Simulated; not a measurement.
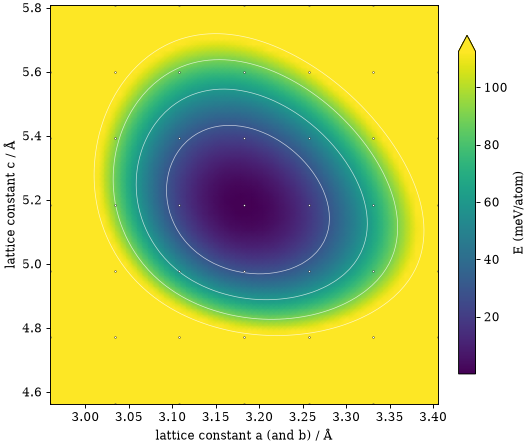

GaN (P6_3mc, No. 186; 4 atoms in the cell). The energy is mapped over the lattice constants a and c of the conventional cell. The first coordinate is: lattice constant a (and b); the second: lattice constant c. Nothing is relaxed (fractional coordinates fixed). The grid has 7 × 7 points. Energies are in meV/atom, from the lowest grid point. These are results of an electronic-structure code, DFT PBEsol, scalar-relativistic, plane waves, PAW, not measurements. Settings: cutoff 520 eV, k-mesh 12×12×6 in the order of the run's cell vectors, gaussian smearing 0.05 eV, no spin polarisation.

In the figure: a smooth colour map with a few white contour lines, dots at the grid points, one colour for all values above the top of the scale. Between grid points the surface is interpolated.

> Where is the minimum, and how stiff is the well along each coordinate?

The interpolated minimum is at lattice constant a (and b) ≈ 3.182 Å, lattice constant c ≈ 5.185 Å. The curvatures there are about 28 eV/Å² and 4.7 eV/Å², with a cross term of about 2.1 eV/Å² (per cell of 4 atoms). Round the minimum the valley is somewhat tilted: raising lattice constant a (and b) shifts the best value of lattice constant c downwards (coupling k₁₂/√(k₁₁k₂₂) about 0.2).

The run behind this (4 atoms in its input) took 4.1 min of wall time on one thread of Intel Xeon 6975P-C (Granite Rapids). The command was `dft run input.yaml --threads 1 --pin off --max-ram 2048MiB --backend cpu --events-out ev --progress --plain --runs-dir out`. The host was shared, and the program was a development build.
